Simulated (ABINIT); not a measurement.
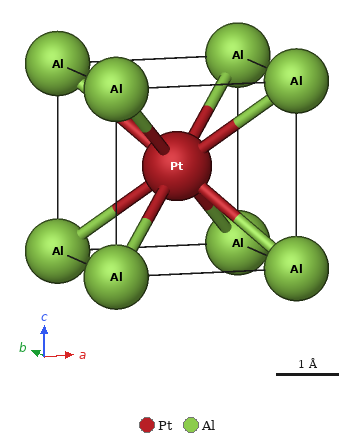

*The input geometry (ball-and-stick view of the cell of the calculation, seen slightly off an axis).*

Geometry relaxation of AlPt (part 1 of 3)

AlPt (Pm-3m, 2 atoms in the cell), computed with Kohn-Sham DFT of a periodic cell, LDA, PseudoDojo NC SR LDA v0.4.1 standard, no spin polarisation (ABINIT 10.8.3).

The structure derives from a Materials Project entry.

What the program printed
```
.Version 10.8.3 of ABINIT
 Symmetries : space group Pm -3 m (#221); Bravais cP (primitive cubic)
================================================================================
 Values of the parameters that define the memory need of the present run
     intxc =       0    ionmov =       2      iscf =       7    lmnmax =       8
     lnmax =       8     mgfft =      36  mpssoang =       4    mqgrid =    3001
     natom =       2  nloc_mem =       1    nspden =       1   nspinor =       1
    nsppol =       1      nsym =      48    n1xccc =    2501    ntypat =       2
    occopt =       3   xclevel =       1
       mpw =        3052          nfft =       46656          nkpt =          20
================================================================================
================================================================================

--------------------------------------------------------------------------------
------------- Echo of variables that govern the present computation ------------
--------------------------------------------------------------------------------
 -outvars: echo values of preprocessed input variables --------
            acell      5.8421752417E+00  5.8421752417E+00  5.8421752417E+00 Bohr
              amu      1.95080000E+02  2.69815390E+01
          chkprim           0
      chksymtnons           0
          dilatmx      1.08000000E+00
             ecut      4.00000000E+01 Hartree
           ecutsm      5.00000000E-01 Hartree
           ionmov           2
              ixc           7
         kptrlatt        7    0    0      0    7    0      0    0    7
          kptrlen      4.08952267E+01
            natom           2
            nband          15
            ngfft          36      36      36
             nkpt          20
            nstep          80
             nsym          48
            ntime          50
           ntypat           2
           occopt           3
          optcell           2
           prtden           0
        prtebands           0
           prteig           0
            prtwf           0
          spgroup         221
           tolmxf      2.00000000E-05
           tolsym      1.00000000E-06
           tolvrs      1.00000000E-12
           tsmear      1.83747000E-03 Hartree
            typat      1  2
           xangst      1.5457729990E+00  1.5457729990E+00  1.5457729990E+00
                       0.0000000000E+00  0.0000000000E+00  0.0000000000E+00
            xcart      2.9210876208E+00  2.9210876208E+00  2.9210876208E+00
                       0.0000000000E+00  0.0000000000E+00  0.0000000000E+00
             xred      5.0000000000E-01  5.0000000000E-01  5.0000000000E-01
                       0.0000000000E+00  0.0000000000E+00  0.0000000000E+00
            znucl       78.00000   13.00000

================================================================================

 chkinp: Checking input parameters for consistency.

================================================================================
== DATASET  1 ==================================================================

--- !DatasetInfo
iteration_state: {dtset: 1, }
dimensions: {natom: 2, nkpt: 20, mband: 15, nsppol: 1, nspinor: 1, nspden: 1, mpw: 3052, }
cutoff_energies: {ecut:  40.0, pawecutdg:  -1.0, }
electrons: {nelect:   2.10000000E+01, charge:   0.00000000E+00, occopt:   3.00000000E+00, tsmear:   1.83747000E-03, }
meta: {optdriver: 0, ionmov: 2, optcell: 2, iscf: 7, paral_kgb: 0, }
...

 Exchange-correlation functional for the present dataset will be:
  LDA: Perdew-Wang 92 LSD fit to Ceperley-Alder data - ixc=7
  J.P.Perdew and Y.Wang, PRB 45, 13244 (1992)

 Real(R)+Recip(G) space primitive vectors, cartesian coordinates (Bohr,Bohr^-1):
 R(1)=  5.8421752  0.0000000  0.0000000  G(1)=  0.1711691  0.0000000  0.0000000
 R(2)=  0.0000000  5.8421752  0.0000000  G(2)=  0.0000000  0.1711691  0.0000000
 R(3)=  0.0000000  0.0000000  5.8421752  G(3)=  0.0000000  0.0000000  0.1711691
 Unit cell volume ucvol=  1.9939935E+02 bohr^3
 Angles (23,13,12)=  9.00000000E+01  9.00000000E+01  9.00000000E+01 degrees

 getcut: wavevector=  0.0000  0.0000  0.0000  ngfft=  36  36  36
         ecut(hartree)=     46.656   => boxcut(ratio)=   2.00405

--- Pseudopotential description ------------------------------------------------
- pspini: atom type   1  psp file is ./Pt.upf
  78.00000  18.00000  180309                  znucl, zion, pspdat
12 -1012 3 -1 1340                            pspcod,pspxc,lmax,lloc,mmax
     nproj     2     2     2     2

- pspini: atom type   2  psp file is ./Al.upf
  13.00000   3.00000  180309                  znucl, zion, pspdat
12 -1012 2 -1 1854                            pspcod,pspxc,lmax,lloc,mmax
     nproj     2     2     2     0

   5.69248616E+02                                ecore*ucvol(ha*bohr**3)
--------------------------------------------------------------------------------

================================================================================

=== [ionmov= 2] Broyden-Fletcher-Goldfarb-Shanno method (forces)
================================================================================

--- Iteration: ( 1/50) Internal Cycle: (1/1)
--------------------------------------------------------------------------------

---SELF-CONSISTENT-FIELD CONVERGENCE--------------------------------------------

--- !BeginCycle
iteration_state: {dtset: 1, itime: 1, icycle: 1, }
solver: {iscf: 7, nstep: 80, nline: 4, wfoptalg: 0, }
tolerances: {tolvrs: 1.00E-12, }
...

     iter   Etot(hartree)      deltaE(h)  residm     vres2
 ETOT  1  -132.97463007674    -1.330E+02 1.680E-01 1.913E+02
 ETOT  2  -133.04312029073    -6.849E-02 3.940E-02 3.858E+02
 ETOT  3  -133.11904676096    -7.593E-02 6.617E-03 3.070E+00
 ETOT  4  -133.11952360209    -4.768E-04 2.224E-03 7.042E-02
 ETOT  5  -133.11953410796    -1.051E-05 1.569E-03 6.539E-03
 ETOT  6  -133.11953524641    -1.138E-06 1.126E-03 1.422E-05
 ETOT  7  -133.11953524856    -2.148E-09 7.187E-04 1.781E-07
 ETOT  8  -133.11953524860    -3.934E-11 4.436E-04 2.105E-10
 ETOT  9  -133.11953524860     2.302E-12 2.599E-04 7.290E-12
 ETOT 10  -133.11953524860    -7.105E-13 1.508E-04 4.207E-14

 At SCF step   10       vres2   =  4.21E-14 < tolvrs=  1.00E-12 =>converged.

 Cartesian components of stress tensor (hartree/bohr^3)
  sigma(1 1)=  3.52111555E-04  sigma(3 2)=  0.00000000E+00
  sigma(2 2)=  3.52111555E-04  sigma(3 1)=  0.00000000E+00
  sigma(3 3)=  3.52111555E-04  sigma(2 1)=  0.00000000E+00

--- !ResultsGS
iteration_state: {dtset: 1, itime: 1, icycle: 1, }
comment   : Summary of ground state results
lattice_vectors:
- [  5.8421752,   0.0000000,   0.0000000, ]
- [  0.0000000,   5.8421752,   0.0000000, ]
- [  0.0000000,   0.0000000,   5.8421752, ]
lattice_lengths: [   5.84218,    5.84218,    5.84218, ]
lattice_angles: [ 90.000,  90.000,  90.000, ] # degrees, (23, 13, 12)
lattice_volume:   1.9939935E+02
convergence: {deltae: -7.105E-13, res2:  4.207E-14, residm:  1.508E-04, diffor: null, }
etotal    :  -1.33119535E+02
entropy   :   0.00000000E+00
fermie    :   4.83714714E-01
cartesian_stress_tensor: # hartree/bohr^3
- [  3.52111555E-04,   0.00000000E+00,   0.00000000E+00, ]
- [  0.00000000E+00,   3.52111555E-04,   0.00000000E+00, ]
- [  0.00000000E+00,   0.00000000E+00,   3.52111555E-04, ]
pressure_GPa:  -1.0359E+01
xred      :
- [  5.0000E-01,   5.0000E-01,   5.0000E-01, Pt]
- [  0.0000E+00,   0.0000E+00,   0.0000E+00, Al]
cartesian_forces: # hartree/bohr
- [ -0.00000000E+00,  -0.00000000E+00,  -0.00000000E+00, ]
- [ -0.00000000E+00,  -0.00000000E+00,  -0.00000000E+00, ]
force_length_stats: {min:   0.00000000E+00, max:   0.00000000E+00, mean:   0.00000000E+00, }
...

 Integrated electronic density in atomic spheres:
 ------------------------------------------------
 Atom  Sphere_radius  Integrated_density
    1        2.00000         14.54009643
    2        2.00000          0.87508237

---OUTPUT-----------------------------------------------------------------------

 Cartesian coordinates (xcart) [bohr]
  2.92108762085000E+00  2.92108762085000E+00  2.92108762085000E+00
  0.00000000000000E+00  0.00000000000000E+00  0.00000000000000E+00
 Reduced coordinates (xred)
  5.00000000000000E-01  5.00000000000000E-01  5.00000000000000E-01
  0.00000000000000E+00  0.00000000000000E+00  0.00000000000000E+00
 Cartesian forces (fcart) [Ha/bohr]; max,rms= 0.00000E+00 0.00000E+00 (free atoms)
 -0.00000000000000E+00 -0.00000000000000E+00 -0.00000000000000E+00
 -0.00000000000000E+00 -0.00000000000000E+00 -0.00000000000000E+00
 Gradient of E wrt nuclear positions in reduced coordinates (gred)
  0.00000000000000E+00  0.00000000000000E+00  0.00000000000000E+00
  0.00000000000000E+00  0.00000000000000E+00  0.00000000000000E+00
 Scale of Primitive Cell (acell) [bohr]
  5.84217524170000E+00  5.84217524170000E+00  5.84217524170000E+00
 Real space primitive translations (rprimd) [bohr]
  5.84217524170000E+00  0.00000000000000E+00  0.00000000000000E+00
  0.00000000000000E+00  5.84217524170000E+00  0.00000000000000E+00
  0.00000000000000E+00  0.00000000000000E+00  5.84217524170000E+00
 Unitary Cell Volume (ucvol) [Bohr^3]=  1.99399350679235E+02
 Angles (23,13,12)= [degrees]
  9.00000000000000E+01  9.00000000000000E+01  9.00000000000000E+01
 Lengths [Bohr]
  5.84217524170000E+00  5.84217524170000E+00  5.84217524170000E+00
 Stress tensor in cartesian coordinates (strten) [Ha/bohr^3]
  3.52111554561749E-04  0.00000000000000E+00  0.00000000000000E+00
  0.00000000000000E+00  3.52111554561741E-04  0.00000000000000E+00
  0.00000000000000E+00  0.00000000000000E+00  3.52111554561734E-04
 Total energy (etotal) [Ha]= -1.33119535248596E+02

--- Iteration: ( 2/50) Internal Cycle: (1/1)
--------------------------------------------------------------------------------

---SELF-CONSISTENT-FIELD CONVERGENCE--------------------------------------------

--- !BeginCycle
iteration_state: {dtset: 1, itime: 2, icycle: 1, }
solver: {iscf: 7, nstep: 80, nline: 4, wfoptalg: 0, }
tolerances: {tolvrs: 1.00E-12, }
...

     iter   Etot(hartree)      deltaE(h)  residm     vres2
 ETOT  1  -133.03778586830    -1.330E+02 2.147E-03 4.761E+02
 ETOT  2  -132.99044635373     4.734E-02 8.167E-04 6.363E+02
 ETOT  3  -133.12014414770    -1.297E-01 1.788E-03 5.579E+00
 ETOT  4  -133.12115517476    -1.011E-03 6.670E-05 8.317E-03
 ETOT  5  -133.12115700445    -1.830E-06 1.068E-04 1.769E-03
 ETOT  6  -133.12115726389    -2.594E-07 3.197E-05 7.623E-05
 ETOT  7  -133.12115727519    -1.130E-08 8.025E-05 2.383E-08
 ETOT  8  -133.12115727520    -9.976E-12 2.539E-05 2.485E-09
 ETOT  9  -133.12115727519     5.855E-12 5.591E-05 1.027E-10
 ETOT 10  -133.12115727520    -4.746E-12 2.079E-05 2.503E-14

 At SCF step   10       vres2   =  2.50E-14 < tolvrs=  1.00E-12 =>converged.

 Cartesian components of stress tensor (hartree/bohr^3)
  sigma(1 1)=  1.60324213E-04  sigma(3 2)=  0.00000000E+00
  sigma(2 2)=  1.60324213E-04  sigma(3 1)=  0.00000000E+00
  sigma(3 3)=  1.60324213E-04  sigma(2 1)=  0.00000000E+00

--- !ResultsGS
iteration_state: {dtset: 1, itime: 2, icycle: 1, }
comment   : Summary of ground state results
lattice_vectors:
- [  5.7804623,   0.0000000,   0.0000000, ]
- [  0.0000000,   5.7804623,   0.0000000, ]
- [  0.0000000,   0.0000000,   5.7804623, ]
lattice_lengths: [   5.78046,    5.78046,    5.78046, ]
lattice_angles: [ 90.000,  90.000,  90.000, ] # degrees, (23, 13, 12)
lattice_volume:   1.9314689E+02
convergence: {deltae: -4.746E-12, res2:  2.503E-14, residm:  2.079E-05, diffor: null, }
etotal    :  -1.33121157E+02
entropy   :   0.00000000E+00
fermie    :   5.05964788E-01
cartesian_stress_tensor: # hartree/bohr^3
- [  1.60324213E-04,   0.00000000E+00,   0.00000000E+00, ]
- [  0.00000000E+00,   1.60324213E-04,   0.00000000E+00, ]
- [  0.00000000E+00,   0.00000000E+00,   1.60324213E-04, ]
pressure_GPa:  -4.7169E+00
xred      :
- [  5.0000E-01,   5.0000E-01,   5.0000E-01, Pt]
- [  0.0000E+00,   0.0000E+00,   0.0000E+00, Al]
cartesian_forces: # hartree/bohr
- [ -0.00000000E+00,  -0.00000000E+00,  -0.00000000E+00, ]
- [ -0.00000000E+00,  -0.00000000E+00,  -0.00000000E+00, ]
force_length_stats: {min:   0.00000000E+00, max:   0.00000000E+00, mean:   0.00000000E+00, }
...

 Integrated electronic density in atomic spheres:
 ------------------------------------------------
 Atom  Sphere_radius  Integrated_density
    1        2.00000         14.61969755
    2        2.00000          0.92517335

---OUTPUT-----------------------------------------------------------------------

 Cartesian coordinates (xcart) [bohr]
  2.89023115975434E+00  2.89023115975434E+00  2.89023115975434E+00
  0.00000000000000E+00  0.00000000000000E+00  0.00000000000000E+00
 Reduced coordinates (xred)
  5.00000000000000E-01  5.00000000000000E-01  5.00000000000000E-01
  0.00000000000000E+00  0.00000000000000E+00  0.00000000000000E+00
 Cartesian forces (fcart) [Ha/bohr]; max,rms= 0.00000E+00 0.00000E+00 (free atoms)
 -0.00000000000000E+00 -0.00000000000000E+00 -0.00000000000000E+00
 -0.00000000000000E+00 -0.00000000000000E+00 -0.00000000000000E+00
 Gradient of E wrt nuclear positions in reduced coordinates (gred)
  0.00000000000000E+00  0.00000000000000E+00  0.00000000000000E+00
  0.00000000000000E+00  0.00000000000000E+00  0.00000000000000E+00
 Scale of Primitive Cell (acell) [bohr]
  5.78046231950869E+00  5.78046231950869E+00  5.78046231950869E+00
 Real space primitive translations (rprimd) [bohr]
  5.78046231950869E+00  0.00000000000000E+00  0.00000000000000E+00
  0.00000000000000E+00  5.78046231950869E+00  0.00000000000000E+00
  0.00000000000000E+00  0.00000000000000E+00  5.78046231950869E+00
 Unitary Cell Volume (ucvol) [Bohr^3]=  1.93146891771561E+02
 Angles (23,13,12)= [degrees]
  9.00000000000000E+01  9.00000000000000E+01  9.00000000000000E+01
 Lengths [Bohr]
  5.78046231950869E+00  5.78046231950869E+00  5.78046231950869E+00
 Stress tensor in cartesian coordinates (strten) [Ha/bohr^3]
  1.60324212692634E-04  0.00000000000000E+00  0.00000000000000E+00
  0.00000000000000E+00  1.60324212692632E-04  0.00000000000000E+00
  0.00000000000000E+00  0.00000000000000E+00  1.60324212692629E-04
 Total energy (etotal) [Ha]= -1.33121157275199E+02

 Difference of energy with previous step (new-old):
           Absolute (Ha)=-1.62203E-03
           Relative     =-1.21847E-05

--- Iteration: ( 3/50) Internal Cycle: (1/1)
--------------------------------------------------------------------------------

---SELF-CONSISTENT-FIELD CONVERGENCE--------------------------------------------

--- !BeginCycle
iteration_state: {dtset: 1, itime: 3, icycle: 1, }
solver: {iscf: 7, nstep: 80, nline: 4, wfoptalg: 0, }
tolerances: {tolvrs: 1.00E-12, }
...

     iter   Etot(hartree)      deltaE(h)  residm     vres2
 ETOT  1  -133.07010368144    -1.331E+02 1.674E-02 2.975E+02
 ETOT  2  -133.04935273633     2.075E-02 4.422E-04 3.609E+02
 ETOT  3  -133.12114526921    -7.179E-02 1.075E-03 2.015E+00
 ETOT  4  -133.12151885878    -3.736E-04 2.207E-05 1.711E-03
 ETOT  5  -133.12151919103    -3.323E-07 2.763E-06 3.601E-04
 ETOT  6  -133.12151924485    -5.383E-08 1.534E-06 9.594E-06
 ETOT  7  -133.12151924627    -1.415E-09 1.397E-06 1.252E-08
 ETOT  8  -133.12151924627    -2.586E-12 7.763E-07 1.654E-10
 ETOT  9  -133.12151924627    -1.961E-12 1.046E-06 6.242E-12
 ETOT 10  -133.12151924628    -2.245E-12 6.278E-07 1.218E-16

 At SCF step   10       vres2   =  1.22E-16 < tolvrs=  1.00E-12 =>converged.

 Cartesian components of stress tensor (hartree/bohr^3)
  sigma(1 1)= -1.50956386E-05  sigma(3 2)=  0.00000000E+00
  sigma(2 2)= -1.50956386E-05  sigma(3 1)=  0.00000000E+00
  sigma(3 3)= -1.50956386E-05  sigma(2 1)=  0.00000000E+00
```

Timing: the LDA cell relaxation behind this (2 atoms in its input) took 2.3 min on one thread of Intel Xeon Platinum 8375C (Ice Lake). The command was `abinit run.abi > log 2>&1`. The host was shared, so the time is rough.
